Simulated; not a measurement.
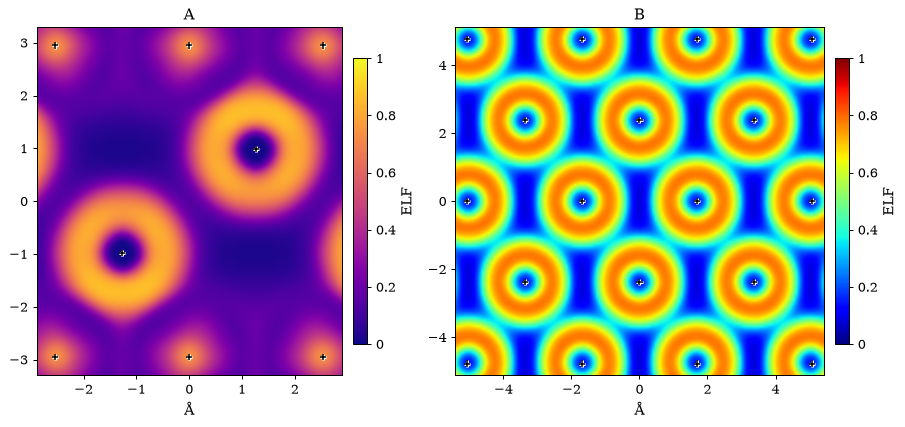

The ELF of 2 systems, each on a plane through atoms (crosses mark nuclei in the plane).

The calculation used DFT PBEsol, scalar-relativistic, plane waves, PAW.

System 1: Se, the (110) plane of the conventional cell. Space group Im-3m; a structure from a database of computed crystals, not necessarily the ambient phase.

System 2: NiS, the (110) plane of the conventional cell. Space group P6₃/mmc; computed without spin polarisation.

```cif
data_structure
_symmetry_space_group_name_H-M 'P 1'
_symmetry_Int_Tables_number 1
_cell_length_a 3.4054
_cell_length_b 3.4054
_cell_length_c 5.0736
_cell_angle_alpha 90.000
_cell_angle_beta 90.000
_cell_angle_gamma 120.000
_cell_volume 50.96
loop_
_atom_site_label
_atom_site_type_symbol
_atom_site_fract_x
_atom_site_fract_y
_atom_site_fract_z
_atom_site_occupancy
Ni1 Ni 0.00000 0.00000 0.00000 1
Ni2 Ni 0.00000 0.00000 0.50000 1
S1 S 0.33333 0.66667 0.25000 1
S2 S 0.66667 0.33333 0.75000 1
```

**Match each panel to its system.**

Panel A is system 2, NiS: the plane holds Ni and S. Ni–S (2.34 Å): the ELF peaks at about 0.85 in the valence shell of S, 0.8 Å from its nucleus, and is about 0.45 at the midpoint. Panel B is system 1, Se: the plane holds Se. Se–Se (2.92 Å): the ELF is about 0.35 at the midpoint.

Of two timed runs behind this (PBEsol cell relaxation), the shorter took 16 s of wall time and the longer 68 s, on one thread of AMD EPYC (Zen 3) or Arm Neoverse V1. Launch command of the longer: `dft run input.yaml --threads 1 --pin off --max-ram 2560MiB --backend cpu --events-out ev --progress --plain --runs-dir out`. The hosts were shared, and the program was a development build.
